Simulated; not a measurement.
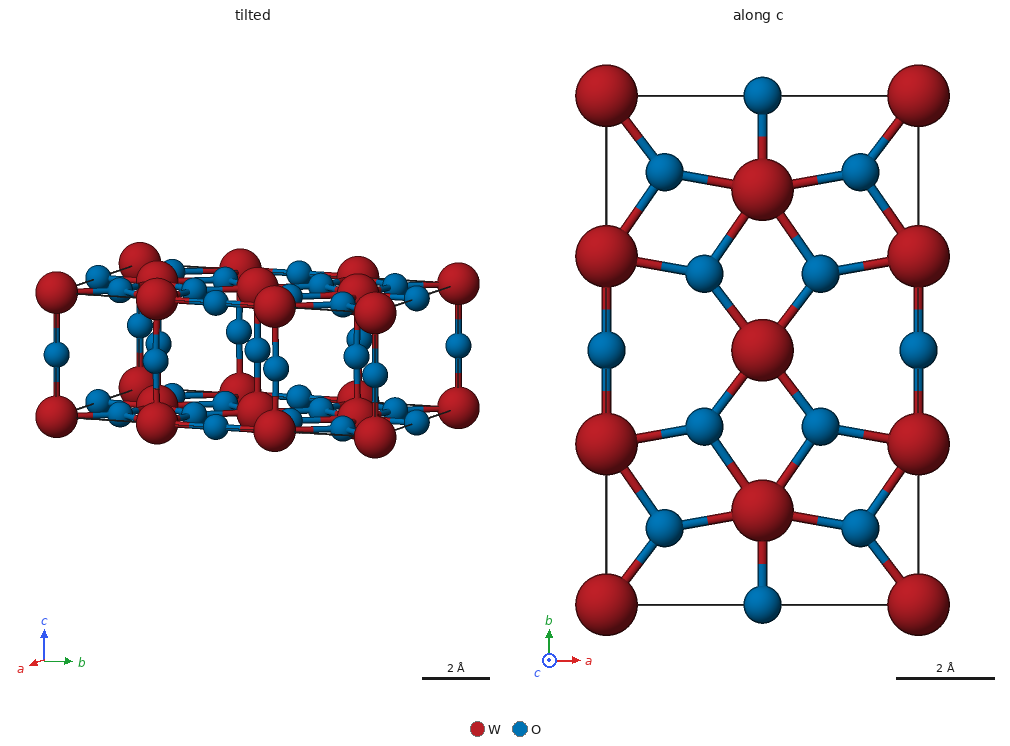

Structure drawing (ball-and-stick), viewed slightly off an axis and along the c axis. One conventional unit cell is framed, with atoms on its boundary repeated. Cell: a = 6.384 Å, b = 10.412 Å, c = 3.776 Å, α = 90.00°, β = 90.00°, γ = 90.00°.

What can be read from this drawing?

- The structure is one of W3O8.
- The structure has Cmmm (No. 65) symmetry and a base-centred orthorhombic lattice.
- One cell contains 6 W, 16 O, 22 atoms in all.
- W takes two kinds of site: 2a with six O in a distorted octahedral arrangement at about 1.9 to 2.0 Å; 4i with seven O at about 1.9 to 2.1 Å. Some metal-metal contacts may not be counted.
- Coordination numbers (contacts within bonding distance): O 2 to 3 (mean 2.5). Some metal-metal contacts may not be counted.
- The bonds build a three-dimensional framework.

Starting structure: a structure as deposited in the Crystallography Open Database. The geometry comes from a coarse first relaxation with DFT r2SCAN, scalar-relativistic, plane waves, PAW.

The r2SCAN cell relaxation behind this (11 atoms in its input) took 9.8 min of wall time on one thread of Arm Neoverse V2, with a peak memory of 0.82 GiB. Launch command: `dft run input.yaml --threads 1 --pin off --max-ram 3072MiB --backend cpu --events-out ev --progress --plain --runs-dir out`. The host was shared, and the program was a development build.
